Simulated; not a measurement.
System: TaN, space group Fm-3m (No. 225).

Structure:
```yaml
crystal:
  lattice:
    - [2.18784, -2.18784, 0.00000]
    - [2.18784, 0.00000, -2.18784]
    - [8.75138, 8.75138, 8.75138]
  atoms:
    - { symbol: Ta, position: [0.66667, 0.66667, 0.29167] }
    - { symbol: Ta, position: [0.00000, 0.00000, 0.12500] }
    - { symbol: Ta, position: [0.33333, 0.33333, 0.45833] }
    - { symbol: Ta, position: [0.66667, 0.66667, 0.79167] }
    - { symbol: Ta, position: [0.00000, 0.00000, 0.62500] }
    - { symbol: Ta, position: [0.33333, 0.33333, 0.95833] }
    - { symbol: N, position: [0.00000, 0.00000, 0.37500] }
    - { symbol: N, position: [0.33333, 0.33333, 0.20833] }
    - { symbol: N, position: [0.66667, 0.66667, 0.54167] }
    - { symbol: N, position: [0.00000, 0.00000, 0.87500] }
    - { symbol: N, position: [0.33333, 0.33333, 0.70833] }
    - { symbol: N, position: [0.66667, 0.66667, 0.04167] }
```

Method: rigid opening of a crystal across a plane by lengthening cell vector c along the normal, one cut a cell, unrelaxed, by plane-wave density functional theory with PAW datasets, free energies less that of the undisturbed cell; scalar-relativistic. Level: PBEsol, no spin polarisation.

```
          setting                          value
      wave cutoff                         420 eV
           k mesh                        22×22×4
      occupations                       Gaussian
   smearing width                        0.15 eV
          k shift         (0, 0, 0) (mesh steps)
            start                        relaxed
height of the cut  0 (fraction of cell vector c)
```

What does the calculation give for the separation energy and traction against opening? The opening takes the values −0.30, 0.00, 0.25, 0.50, 1.00, 1.50, 2.00, 3.00, 6.00 Å.

The energy levels off at about 6210 mJ/m², the work of separating the two rigid halves, or 3100 mJ/m² for each new face on average. The energy rises on both sides of the starting structure, which is therefore the lowest of these points. The separation energy is 1038.2 mJ/m² at opening −0.30 Å and 6207.2 mJ/m² at 6.00 Å; the lowest computed point is at opening 0.00 Å (0.0 mJ/m²). The traction goes from −79 GPa at opening −0.30 Å to 0 GPa at 6.00 Å, not monotonically, with a high of 44 GPa at 0.50 Å.

| opening (Å) | separation energy (mJ/m²) | traction (GPa) |
| --- | --- | --- |
| −0.30 | 1038.2 | −79 |
| 0.00 | 0.0 | 0 |
| 0.25 | 451.6 | 32 |
| 0.50 | 1443.4 | 44 |
| 1.00 | 3579.0 | 37 |
| 1.50 | 4952.1 | 19 |
| 2.00 | 5614.3 | 9 |
| 3.00 | 6062.9 | 2 |
| 6.00 | 6207.2 | 0 |

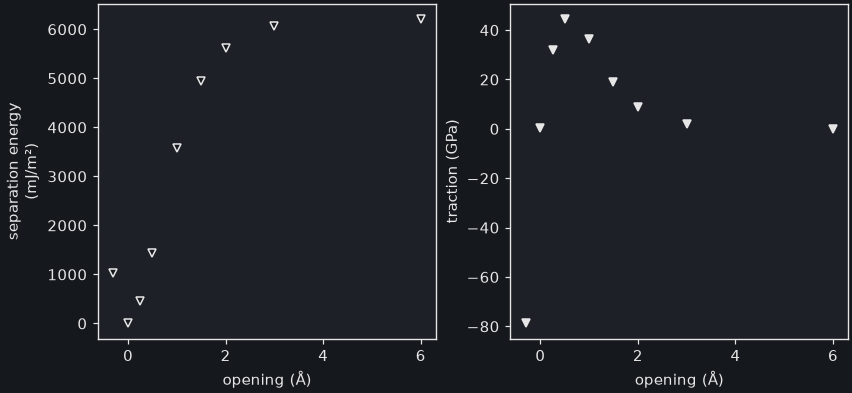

Run times: 9 of the runs behind this (PBEsol single point; inputs of 12 atoms) took 27 to 80 s of wall time each (median 63 s), on 2 threads of Intel Xeon 6975P-C (Granite Rapids). Launch command: `dft run input.yaml --threads 2 --pin off --max-ram 5120MiB --backend cpu --events-out ev --progress --plain --runs-dir out`. The hosts were shared with other jobs. The program was a development build.
